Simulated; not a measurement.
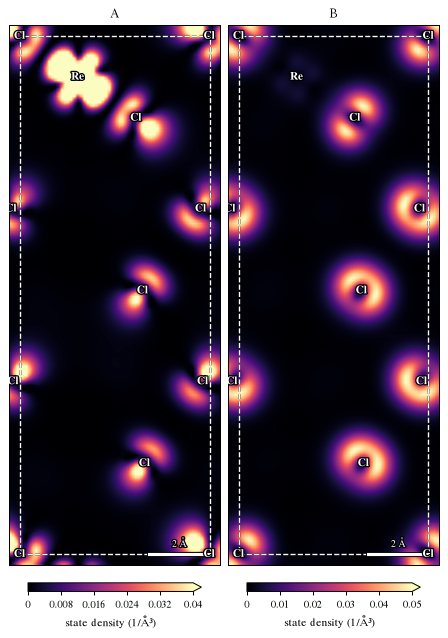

ReCl6: densities of the states in two energy windows, on the (100) plane of the conventional cell.

Space group R-3; spin-polarised. Net moment 1.0 μB in the 7-atom cell of the calculation; not all magnetic orders were tried. Spin-orbit coupling, left out here, splits and shifts the levels of such heavy elements, by tenths of an eV up to several eV. The cell comes from a database of computed structures, not from a measurement.

Level of theory: DFT PBE, scalar-relativistic, plane waves, PAW.

The plotted fields are those of the smooth pseudo-waves, so they aren't physical inside the PAW spheres.

```xyz
21
Lattice="-3.0482 5.2797 0.0000 6.0965 0.0000 0.0000 0.0000 0.0000 -16.6562" Properties=species:S:1:pos:R:3 pbc="T T T"
Re    0.0000    0.0000    0.0000
Re    3.0483    1.7599  -11.1042
Re    0.0000    3.5198   -5.5520
Cl    4.2274    0.0372   -1.3162
Cl    1.1791    1.7971  -12.4203
Cl   -1.8691    3.5569   -6.8682
Cl    0.9667    1.6001   -1.3162
Cl    4.0150    3.3601  -12.4203
Cl    0.9667    5.1199   -6.8682
Cl    3.9506    3.6424   -1.3162
Cl    3.9506    0.1226  -12.4203
Cl    0.9024    1.8825   -6.8682
Cl    4.9174    1.7228   -9.7880
Cl    1.8692    3.4827   -4.2358
Cl   -1.1791    5.2425  -15.3400
Cl    2.0815    0.1598   -9.7880
Cl   -0.9667    1.9196   -4.2358
Cl    2.0815    3.6796  -15.3400
Cl    2.1458    3.3972   -9.7880
Cl   -0.9024    5.1571   -4.2358
Cl   -0.9024    1.6373  -15.3400
```

> Match the panels to the energy ranges (zero at the Fermi level): −2.8 to −1.1 eV and +3.3 to +3.9 eV.

Panel A: +3.3 to +3.9 eV, a separate group of bands, mainly Re 5d (50 %) and Cl 3p (45 %).
Panel B: −2.8 to −1.1 eV, a separate group of bands, mainly Cl 3p (over 95 %).
The characters are Löwdin shares on a minimal set of atomic orbitals.

The run took 5.6 s on 2 threads of AMD EPYC 9R45 96-Core Processor (Zen 5), with other jobs on the host, peak memory 0.86 GiB.
